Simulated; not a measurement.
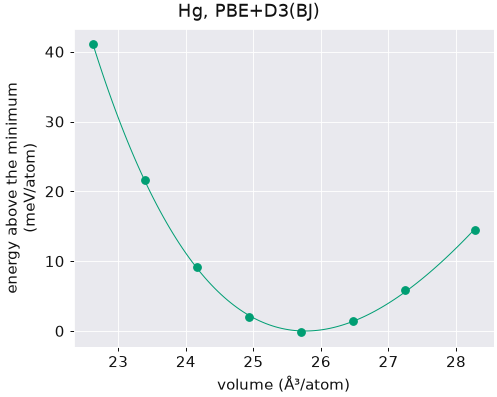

Plotted: energy above the minimum against volume for Hg, space group P6/mmm (No. 191).

Structure:
```cif
data_structure
_symmetry_space_group_name_H-M 'P 1'
_symmetry_Int_Tables_number 1
_cell_length_a 5.3261
_cell_length_b 5.3261
_cell_length_c 3.1389
_cell_angle_alpha 90.000
_cell_angle_beta 90.000
_cell_angle_gamma 120.000
_cell_volume 77.11
loop_
_atom_site_label
_atom_site_type_symbol
_atom_site_fract_x
_atom_site_fract_y
_atom_site_fract_z
_atom_site_occupancy
Hg1 Hg 0.33333 0.66667 0.50000 1
Hg2 Hg 0.00000 0.00000 0.00000 1
Hg3 Hg 0.66667 0.33333 0.50000 1
```

Computed with an electronic-structure code: third-order Birch-Murnaghan fit to density functional energies at scaled volumes of the given relaxed cell, shape and atoms relaxed at each volume (as far as symmetry leaves them free); energies count from the fitted minimum; plane waves with PAW datasets, Γ-centred k mesh. Level: PBE with D3(BJ), no spin polarisation.

wave cutoff 420 eV; k mesh 9×9×14; occupations Gaussian; smearing width 0.1 eV.

From this curve and the settings, what does the calculation give for the pressure at the same points?

The pressure falls from 4.92 GPa at volume 22.620 Å³/atom to −1.54 GPa at 28.275 Å³/atom, and changes sign near 25.7 Å³/atom.

```tsv
volume (Å³/atom)	pressure (GPa)
22.620	4.92
23.391	3.25
24.162	1.98
24.934	0.92
25.705	0.02
26.476	-0.65
27.247	-1.13
28.275	-1.54
```

Wall time of the runs with 3 atoms in the input, where recorded: PBE+D3(BJ) fixed-volume relaxation (7 runs), 25 to 56 s each; PBE+D3(BJ) cell relaxation, 52 s. They ran on one thread of Arm Neoverse V1. Launch command: `dft run input.yaml --threads 1 --pin off --max-ram 2560MiB --backend cpu --events-out ev --progress --plain --runs-dir out`. This isn't a like-for-like benchmark. The hosts were shared, so the times are rough. The program was a development build.
